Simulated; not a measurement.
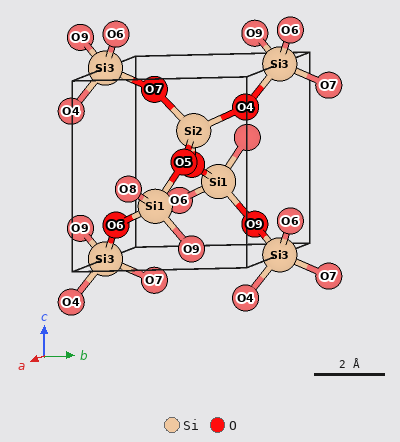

Fig. 1: The structure as given in the input (ball-and-stick view of the cell of the calculation, seen slightly off an axis; neighbours outside the cell are drawn fainter; atoms are numbered from 1 in the order of the input). An atom can appear more than once, as a periodic image.

## SiO2: a changed input and its effect

System: SiO2 (9 atoms in the cell).
Method of run A: DFT PBE, scalar-relativistic, plane waves, PAW, no spin polarisation.

The structure derives from a Materials Project entry. Text and figures count atoms from 1; the logs count them from 0 in places.

The input, run A:
```yaml
crystal:
  lattice:
    - [5.1053779309, 0.0, 0.0]
    - [-2.5526889655, 4.4213869841, 0.0]
    - [0.0, 0.0, 5.585046796]
  atoms:
    - { symbol: Si, position: [0.0, 0.4760705531, 0.3333333333] }
    - { symbol: Si, position: [0.5239294469, 0.5239294469, 0.6666666667] }
    - { symbol: Si, position: [0.4760705531, 0.0, 0.0] }
    - { symbol: O, position: [0.5839605948, 0.8430615615, 0.7915380126] }
    - { symbol: O, position: [0.8430615615, 0.5839605948, 0.5417953207] }
    - { symbol: O, position: [0.7408990333, 0.1569384385, 0.2084619874] }
    - { symbol: O, position: [0.4160394052, 0.2591009667, 0.875128654] }
    - { symbol: O, position: [0.2591009667, 0.4160394052, 0.4582046793] }
    - { symbol: O, position: [0.1569384385, 0.7408990333, 0.124871346] }
basis:
  ecutwfc: 420
kpoints:
  mp_grid: { grid: [6, 6, 4] }
hamiltonian:
  xc: pbe
scf:
  occupations: { method: gaussian, width: 0.05 }
output:
  forces: true
  stress: true
  eigenvalues: true
```

Launched with:
```bash
dft run input.yaml --threads 2 --pin off --max-ram 5120MiB --backend cpu --events-out ev --progress --plain --runs-dir out
```

Hardware: 2 threads of Arm Neoverse V1, 24 GiB of memory available, shared host.

Output, shortened to warnings, some set-up lines, iterations and results (run A):
```
Basis set: ecut = 420 eV, 2485 PW (Γ), exchange–correlation on 72×72×80 points (8 copies of the dense FFT grid, shifted against one another)
Symmetry: 6 space group operations
k-points: 24 of 144 (time reversal used)
Initial density: superposition of atomic densities (neutral atoms: chi_scale 0, normalization atom), corrected by the library's trained network
[...]
SCF iter   1: F=—  HF=-5322.051685 eV  |F-HF|=—  |Δ(HF+E_count)|=         —  Δρ=1.66e-3  dr2=2.15e-3  ethr=1.77e-3  ⟨swp⟩=6.6  Hψ=4275  notcnv=0  defer=25
SCF iter   2: F=—  HF=-5322.053649 eV  |F-HF|=—  |Δ(HF+E_count)|=   1.96e-3  Δρ=5.79e-4  dr2=2.08e-4  ethr=4.48e-6  ⟨swp⟩=2.4  Hψ=1609  notcnv=0  defer=37
SCF iter   3: F=—  HF=-5322.054132 eV  |F-HF|=—  |Δ(HF+E_count)|=   4.83e-4  Δρ=2.40e-4  dr2=5.28e-5  ethr=4.34e-7  ⟨swp⟩=2.1  Hψ=1129  notcnv=0  defer=14
SCF iter   4: F=—  HF=-5322.054239 eV  |F-HF|=—  |Δ(HF+E_count)|=   1.07e-4  Δρ=4.63e-5  dr2=3.05e-6  ethr=1.10e-7  ⟨swp⟩=2.0  Hψ=1168  notcnv=0  defer=14
SCF iter   5: F=—  HF=-5322.054244 eV  |F-HF|=—  |Δ(HF+E_count)|=   4.87e-6  Δρ=1.17e-5  dr2=1.65e-7  ethr=6.36e-9  ⟨swp⟩=2.6  Hψ=1363  notcnv=0  defer=14
SCF iter   6: F=-5322.054244 eV  HF=-5322.054244 eV  |F-HF|=1.55e-8  |Δ(HF+E_count)|=   4.41e-7  Δρ=2.64e-6  dr2=6.89e-9  ethr=2.08e-10  ⟨swp⟩=9.4  Hψ=3477  notcnv=0
SCF 1 converged in 6 iterations: F = -5322.054244 eV  dr2 = 6.89e-9
SCF converged after 6 iterations
Free energy (F): -5322.054244 eV
Harris-Foulkes:  -5322.054244 eV  (|F-HF|=1.55e-8)
Internal energy: -5322.054244 eV  (E = F + TS)
E sigma→0 (E₀):  -5322.054244 eV
Fermi energy:    4.246897 eV
--- Per-component energies (eV) ---
  E_band       = -242.191843
  E_kinetic    = 1194.407610
  E_local      = -3084.153433  (includes V_loc(G=0)·N_el)
  E_nonlocal   = 356.618005
  E_hartree    = 1112.446178
  E_xc         = -609.097217
  E_vxc        = -706.525861  (∫ρ·V_xc dr)
  E_paw        = -2491.573119  (= ΣΔE_a)
  E_vpaw       = -227.445537  (= ΣTr[D̂ρ^β])
  E_aug_tail   = 0.015226  (compensation charges beyond the density's cutoff)
  E_ewald      = -1800.717496
  E_smearing   = -0.000000  (= −TS)
  E_closure    = -0.000000  (closes the sum)
  Σ components = -5322.054244   (vs F -5322.054244, Δ=0.00e0)
--- Forces (eV/Å), atoms counted from 1 ---
  atom   1  Si     0.01025539    -0.01776286    -0.00000000
  atom   2  Si     0.01025539     0.01776286     0.00000000
  atom   3  Si    -0.02051078    -0.00000000     0.00000000
  atom   4  O     -0.14893775    -0.32252503     0.24548804
  atom   5  O     -0.20484600    -0.29024639    -0.24548804
  atom   6  O     -0.14893775     0.32252503    -0.24548804
  atom   7  O      0.35378375    -0.03227864    -0.24548804
  atom   8  O     -0.20484600     0.29024639     0.24548804
  atom   9  O      0.35378375     0.03227864     0.24548804
  max |Σ_I F_I| component: 1.67e-16 eV/Å
--- Stress (GPa, compression-positive) ---
       -8.147835       0.000000       0.000000
        0.000000      -8.147835      -0.000000
        0.000000      -0.000000      -8.161499
  P = ⅓ Tr σ = -8.1524 GPa (-81.524 kbar)
```

For run B the input was changed thus:
```diff
-  mp_grid: { grid: [6, 6, 4] }
+  mp_grid: { grid: [6, 5, 5] }
+  max_iter: 80
```

How does run B compare with run A?

The energy doesn't change within 0.01 meV per atom. The number of SCF iterations is the same. The irreducible k-points go from 24 to 76. On the same kind of shared host run B took about 3.3 times as long.

Output, shortened to warnings, some set-up lines, iterations and results (run B):
```
Warning: crystal.symmetry: narrowed to the stabiliser of the k-point mesh — unitary ops 6 → 1; excluded 5 operations that carry a point of the 6×5×5 mesh (shift [0, 0, 0]) off the mesh (the run samples exactly the mesh kpoints.mp_grid names, as under crystal.symmetry.detect: false, and its converged state has the mesh's symmetry, not the crystal's; ε∞, the Born charges and the force constants of …
Basis set: ecut = 420 eV, 2485 PW (Γ), exchange–correlation on 72×72×80 points (8 copies of the dense FFT grid, shifted against one another)
Symmetry: 1 space group operations
k-points: 76 of 150 (time reversal used)
Initial density: superposition of atomic densities (neutral atoms: chi_scale 0, normalization atom), corrected by the library's trained network
[...]
SCF iter   1: F=—  HF=-5322.051836 eV  |F-HF|=—  |Δ(HF+E_count)|=         —  Δρ=1.67e-3  dr2=2.18e-3  ethr=1.77e-3  ⟨swp⟩=6.6  Hψ=13763  notcnv=0  defer=85
SCF iter   2: F=—  HF=-5322.053630 eV  |F-HF|=—  |Δ(HF+E_count)|=   1.79e-3  Δρ=5.87e-4  dr2=2.14e-4  ethr=4.54e-6  ⟨swp⟩=2.2  Hψ=4730  notcnv=0  defer=125
SCF iter   3: F=—  HF=-5322.054103 eV  |F-HF|=—  |Δ(HF+E_count)|=   4.73e-4  Δρ=2.47e-4  dr2=5.53e-5  ethr=4.46e-7  ⟨swp⟩=2.1  Hψ=3597  notcnv=0  defer=49
SCF iter   4: F=—  HF=-5322.054217 eV  |F-HF|=—  |Δ(HF+E_count)|=   1.14e-4  Δρ=4.63e-5  dr2=3.18e-6  ethr=1.15e-7  ⟨swp⟩=2.0  Hψ=3737  notcnv=0  defer=49
SCF iter   5: F=—  HF=-5322.054222 eV  |F-HF|=—  |Δ(HF+E_count)|=   5.15e-6  Δρ=1.22e-5  dr2=1.71e-7  ethr=6.63e-9  ⟨swp⟩=2.6  Hψ=4405  notcnv=0  defer=49
SCF iter   6: F=-5322.054223 eV  HF=-5322.054223 eV  |F-HF|=3.85e-9  |Δ(HF+E_count)|=   4.31e-7  Δρ=4.59e-6  dr2=1.95e-8  ethr=2.08e-10  ⟨swp⟩=9.8  Hψ=11026  notcnv=0
SCF 1 converged in 6 iterations: F = -5322.054223 eV  dr2 = 1.95e-8
SCF converged after 6 iterations
Free energy (F): -5322.054223 eV
Harris-Foulkes:  -5322.054223 eV  (|F-HF|=3.85e-9)
Internal energy: -5322.054223 eV  (E = F + TS)
E sigma→0 (E₀):  -5322.054223 eV
Fermi energy:    4.244992 eV
--- Per-component energies (eV) ---
  E_band       = -242.191933
  E_kinetic    = 1194.408230
  E_local      = -3084.153456  (includes V_loc(G=0)·N_el)
  E_nonlocal   = 356.617462
  E_hartree    = 1112.446154
  E_xc         = -609.097383
  E_vxc        = -706.526074  (∫ρ·V_xc dr)
  E_paw        = -2491.572961  (= ΣΔE_a)
  E_vpaw       = -227.445379  (= ΣTr[D̂ρ^β])
  E_aug_tail   = 0.015226  (compensation charges beyond the density's cutoff)
  E_ewald      = -1800.717496
  E_smearing   = -0.000000  (= −TS)
  E_closure    = 0.000000  (closes the sum)
  Σ components = -5322.054223   (vs F -5322.054223, Δ=0.00e0)
--- Forces (eV/Å), atoms counted from 1 ---
  atom   1  Si     0.01020596    -0.01774238    -0.00000404
  atom   2  Si     0.01026797     0.01774857     0.00000196
  atom   3  Si    -0.02047471    -0.00001454     0.00001734
  atom   4  O     -0.14891183    -0.32246816     0.24547099
  atom   5  O     -0.20481047    -0.29021269    -0.24551532
  atom   6  O     -0.14890373     0.32249084    -0.24547936
  atom   7  O      0.35370337    -0.03226709    -0.24550483
  atom   8  O     -0.20481907     0.29020751     0.24550075
  atom   9  O      0.35374022     0.03226054     0.24551217
  max |Σ_I F_I| component: 2.62e-6 eV/Å
--- Stress (GPa, compression-positive) ---
       -8.147270      -0.000407       0.000106
       -0.000407      -8.146283      -0.000000
        0.000106      -0.000006      -8.161918
  P = ⅓ Tr σ = -8.1518 GPa (-81.518 kbar)
```

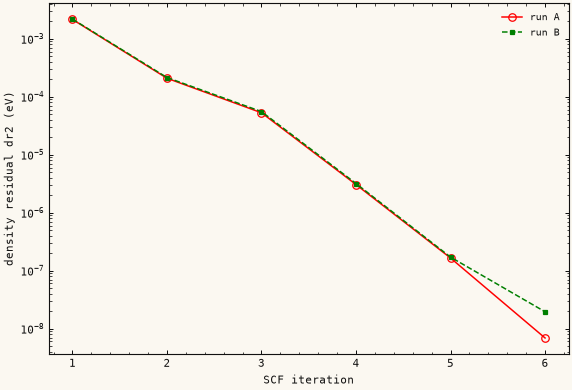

Fig. 2: Convergence of the two runs: density residual dr2 against the SCF iteration. Run A takes 6 iterations in all, and run B takes 6.

The two runs side by side:

```csv
quantity,run A,run B
outcome,converged,converged
free energy per atom (eV),−591.3394,−591.3394
gap on the mesh (eV),5.28,5.28
pressure (GPa),−8.15,−8.15
largest force (eV/Å),0.432,0.432
SCF iterations,6,6
irreducible k-points,24,76
plane waves at Γ,2485,2485
wall time (shared host),4.6 s,15 s
```

For run A: The cell is under a tension of 8.2 GPa at this level, so it is not at its volume of zero pressure. For run B: This input holds a deliberate fault: a mesh that breaks the symmetry (`kpoints.mp_grid.grid`). It hardly changed the energy here: the run converged to that of the sound run within 1 meV per atom. Warnings: the k-point mesh lowers the symmetry that the run can use.
